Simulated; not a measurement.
Zr$_{2}$N: several calculations on one system

Part 1: Relaxation

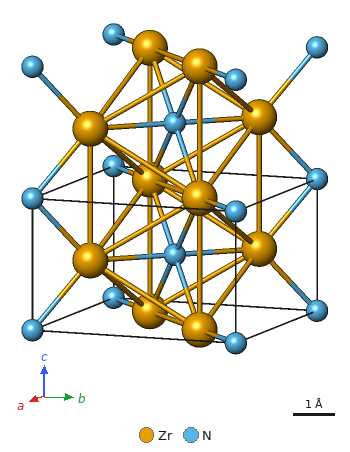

Starting structure of crystalline Zr$_{2}$N (set up in P4_2/mnm). The picture is a ball-and-stick view of the cell of the calculation, repeated 1 × 1 × 2 with one cell outlined, seen slightly off an axis.

Case: relaxed at 3 GPa.

These are results of an electronic-structure code, DFT r2SCAN, scalar-relativistic, plane waves, PAW, not measurements.

Input
```yaml
crystal:
  lattice:
    - [5.3661856576, 0.0, 0.0]
    - [0.0, 5.3661856576, 0.0]
    - [0.0, 0.0, 3.2694528998]
  atoms:
    - { symbol: Zr, position: [0.296572082, 0.296572082, 0.0] }
    - { symbol: Zr, position: [0.703427918, 0.703427918, 0.0] }
    - { symbol: Zr, position: [0.796572082, 0.203427918, 0.5] }
    - { symbol: Zr, position: [0.203427918, 0.796572082, 0.5] }
    - { symbol: "N", position: [0.0, 0.0, 0.0] }
    - { symbol: "N", position: [0.5, 0.5, 0.5] }
basis:
  ecutwfc: 500
kpoints:
  mp_grid: { grid: [8, 8, 10] }
hamiltonian:
  xc: r2scan
scf:
  occupations: { method: gaussian, width: 0.1 }
output:
  forces: true
  stress: true
  eigenvalues: true
  write_density: true
  write_potential: true
  elf: true
  volumetric_format: npy
relax:
  adjacent_minimum: "off"
  f_tol: 0.008
  max_steps: 50
  cell: { stress_tol: 0.08, p_target: 3.0 }
```

Launched with:
```bash
dft run input.yaml --threads 1 --pin off --max-ram 2560MiB --backend cpu --events-out ev --progress --plain --runs-dir out
```

Predict the outcome.

Answer. No atom moves by more than 0.005 Å relative to the cell. The volume changes by +1.3 %, with a = b 5.366 → 5.387 Å (+0.4 %), c 3.269 → 3.285 Å (+0.5 %). Among the contacts that change: Zr1–Zr2 3.088 → 3.105 Å, Zr1–Zr1 3.269 → 3.285 Å, Zr1–Zr3 3.181 → 3.194 Å, Zr1–N5 2.251 → 2.257 Å. The space group stays P4_2/mnm (No. 136). Over 2 accepted moves (4 points after the start) the energy falls by 31.9 meV per cell of the calculation. With the target pressure of 3 GPa, the enthalpy E + pV changes by −9.8 meV per cell of the calculation. Largest force component: 0.046 eV/Å at the start, 0.00061 eV/Å at the end. The pressure goes from 5.58 to 3.00 GPa. The line search rejected the trial step at point 1 of the run, counted from 0. At 1 point the geometry stayed and the basis and grid were re-selected for the new cell (energy shift of 0.8 meV per cell of the calculation at most each time). The run took 6.3 min on 1 thread of Intel(R) Xeon(R) Processor @ 2.50GHz (Skylake/Cascade Lake), with other jobs on the host, peak memory 0.74 GiB.

Part 2: Relaxation

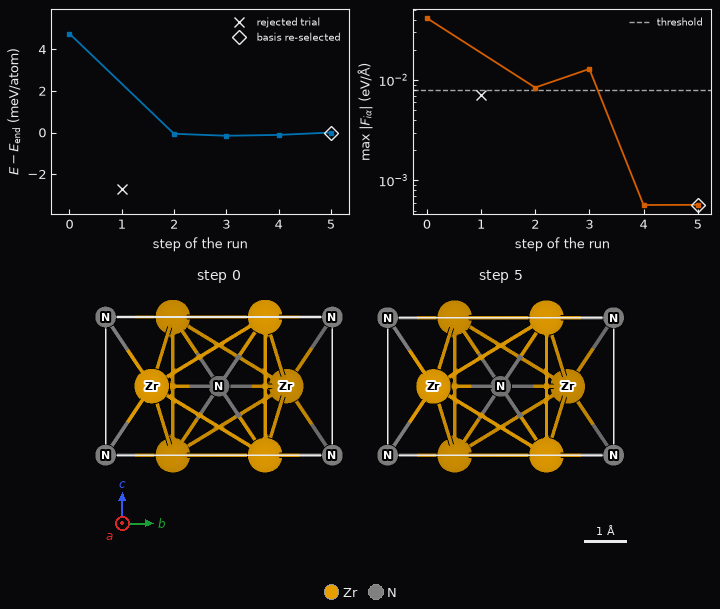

First and last geometry of a relaxation of solid Zr2N (set up in P4_2/mnm), with the history of the run. The picture is a ball-and-stick view of the cell of the calculation, seen along the a axis.

Case: relaxed at -3 GPa.

Level of theory: DFT r2SCAN, scalar-relativistic, plane waves, PAW. Settings: plane-wave cutoff 500 eV; k-point mesh 8 × 8 × 10; occupations gaussian; smearing width 0.1 eV; target pressure -3 GPa; no spin polarisation; cell and atoms relaxed; force threshold 0.008 eV/Å; at most 50 steps.

> Did the run converge, and what did it change?

It converged. The atoms keep their places relative to the cell (all moves are under 0.005 Å). Cell: a = b 5.468 → 5.450 Å (−0.3 %), c 3.332 → 3.317 Å (−0.5 %). Volume −1.1 %. Among the contacts that change: Zr–Zr 3.146 → 3.130 Å, Zr–Zr 3.332 → 3.317 Å, Zr–Zr 3.242 → 3.231 Å, N–Zr 2.291 → 2.280 Å. The space group stays P4_2/mnm (No. 136). After 3 accepted moves (5 points after the start) the energy has fallen by 4.8 meV per atom. With the target pressure of -3 GPa, the enthalpy E + pV changes by −1.2 meV per atom. Largest force component: 0.042 eV/Å at the start, 0.00057 eV/Å at the end. Pressure: −4.98 GPa at the start and −3.00 GPa at the end. The line search rejected the trial step at point 1 of the run, counted from 0. At 1 point the geometry stayed and the basis and grid were re-selected for the new cell (energy shift of 0.1 meV per atom at most each time).

Part 3: A change

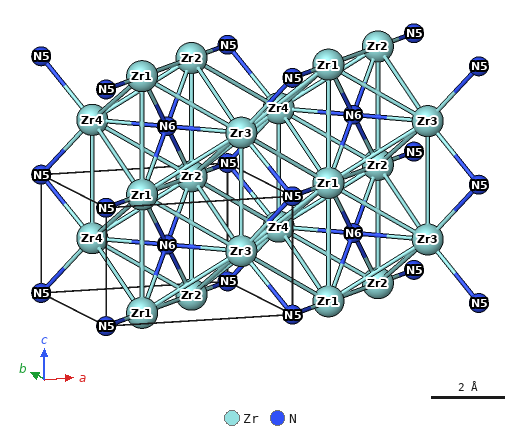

This is solid Zr2N (set up in P4_2/mnm). The picture is a ball-and-stick view of the cell of the calculation, repeated 2 × 1 × 2 with one cell outlined, seen slightly off an axis.

These are results of DFT r2SCAN, scalar-relativistic, plane waves, PAW, not measurements. Settings: plane-wave cutoff 500 eV; k-point mesh 8 × 8 × 10; occupations gaussian; smearing width 0.1 eV; no spin polarisation.

Now this is done to it. The crystal is put under a hydrostatic pressure of 15 GPa. Cell and atoms are relaxed at that pressure.

Input file:
```yaml
crystal:
  lattice:
    - [5.2845052141, 0.0, 0.0]
    - [0.0, 5.2845052141, 0.0]
    - [0.0, 0.0, 3.226584017]
  atoms:
    - { symbol: Zr, position: [0.295733042, 0.295733042, 0.0] }
    - { symbol: Zr, position: [0.704266958, 0.704266958, 0.0] }
    - { symbol: Zr, position: [0.795733042, 0.204266958, 0.5] }
    - { symbol: Zr, position: [0.204266958, 0.795733042, 0.5] }
    - { symbol: "N", position: [0.0, 0.0, 0.0] }
    - { symbol: "N", position: [0.5, 0.5, 0.5] }
basis:
  ecutwfc: 500
kpoints:
  mp_grid: { grid: [8, 8, 10] }
hamiltonian:
  xc: r2scan
scf:
  occupations: { method: gaussian, width: 0.1 }
output:
  forces: true
  stress: true
  eigenvalues: true
relax:
  adjacent_minimum: "off"
  f_tol: 0.008
  max_steps: 50
  cell: { stress_tol: 0.08, p_target: 15.0 }
```

Command:
```bash
dft run input.yaml --threads 1 --pin off --max-ram 2560MiB --backend cpu --events-out ev --progress --plain --runs-dir out
```

> Predict the response.

The drawn cell changes as follows: a = b 5.417 → 5.284 Å (−2.5 %), c 3.300 → 3.231 Å (−2.1 %); the volume changes by −6.9 %. The largest moves relative to the cell, 0.010 Å, are those of Zr1, Zr2, Zr3 and Zr4. Zr1 goes along [−1 −1 0]. N stays in place. Among the bonded contacts that change: Zr–Zr 3.212 → 3.133 Å, Zr–Zr 3.300 → 3.231 Å, N–Zr 2.271 → 2.206 to 2.225 Å, Zr–Zr 3.117 → 3.061 Å. The space group stays P4_2/mnm (No. 136). It costs 48.9 meV per atom. Pressure: 0.0 GPa before, 15.0 GPa after.

Drawn alike, the variant:

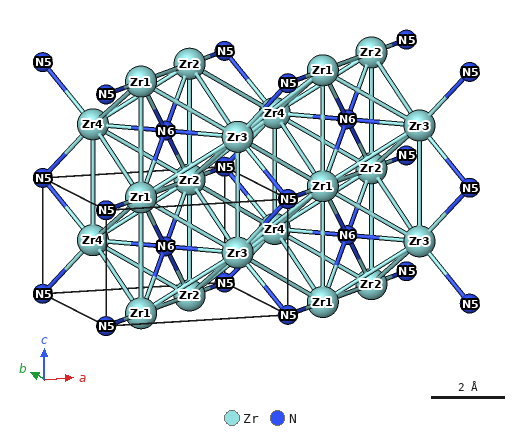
